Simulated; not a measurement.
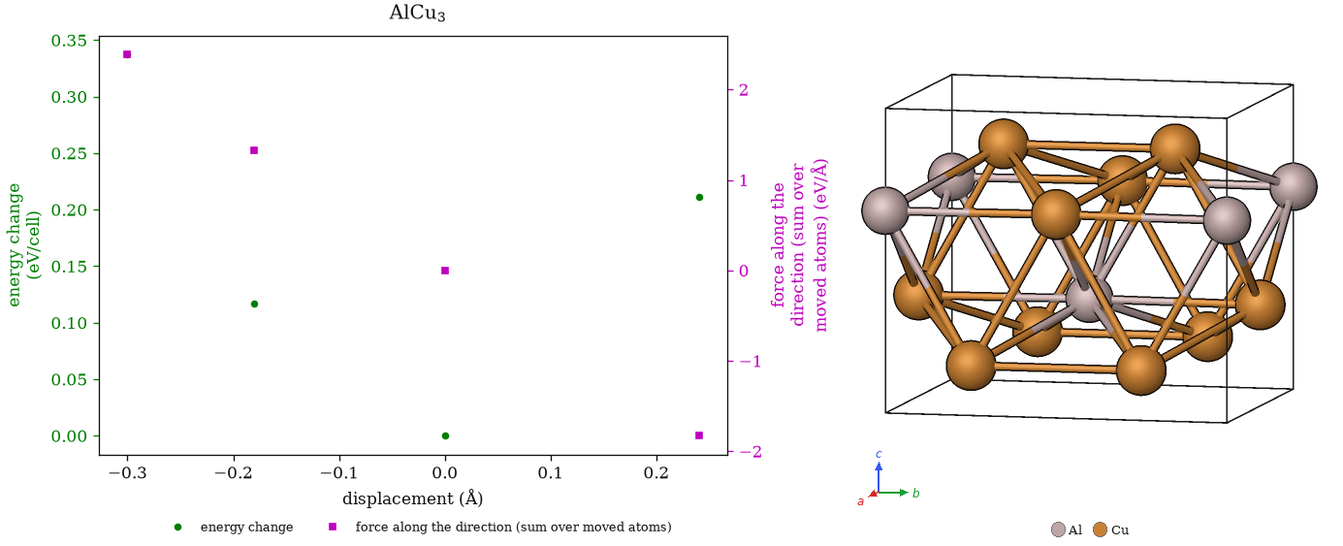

**Figure.** Energy change and force along the direction (sum over moved atoms) against displacement for AlCu₃, space group Pmmn (No. 59). The cell is drawn beside the plot.

The energy rises on both sides of the starting structure, which is therefore the lowest of these points. The energy change is 0.3373 eV/cell at displacement −0.30 Å and 0.2111 eV/cell at 0.24 Å; the lowest computed point is at displacement 0.00 Å (0.0000 eV/cell), and no other minimum shows. The force along the direction (sum over moved atoms) falls from 2.39 eV/Å at displacement −0.30 Å to −1.83 eV/Å at 0.24 Å, and changes sign near 0.00 Å.

How it was computed, with an electronic-structure code: one atom of a crystal moved along a line, all else fixed, by plane-wave density functional theory with PAW datasets, free energies less that of the undisturbed cell; scalar-relativistic. Level: PBEsol, no spin polarisation.

wave cutoff 420 eV; k mesh 10×8×10; occupations Gaussian; smearing width 0.15 eV; k shift (0, 0, 0) (mesh steps); start relaxed; moved atom 3; direction (0, 1, 0) (Cartesian unit vector).

The given structure:
```yaml
crystal:
  lattice:
    - [4.17564, 0.00000, 0.00000]
    - [0.00000, 5.11832, 0.00000]
    - [0.00000, 0.00000, 4.47272]
  atoms:
    - { symbol: Al, position: [0.00000, 0.00000, 0.66423] }
    - { symbol: Al, position: [0.50000, 0.50000, 0.33577] }
    - { symbol: Cu, position: [0.00000, 0.50000, 0.66808] }
    - { symbol: Cu, position: [0.50000, 0.00000, 0.33192] }
    - { symbol: Cu, position: [0.00000, 0.25102, 0.16391] }
    - { symbol: Cu, position: [0.00000, 0.74898, 0.16391] }
    - { symbol: Cu, position: [0.50000, 0.24898, 0.83609] }
    - { symbol: Cu, position: [0.50000, 0.75102, 0.83609] }
```

Time and hardware: 4 of the runs behind this (PBEsol single point; inputs of 8 atoms) needed 34 s to 1.7 min of wall time each, on 2 threads of Intel Xeon Platinum 8375C (Ice Lake). Launch command: `dft run input.yaml --threads 2 --pin off --max-ram 5120MiB --backend cpu --events-out ev --progress --plain --runs-dir out`. The hosts were shared with other jobs. The program was a development build.
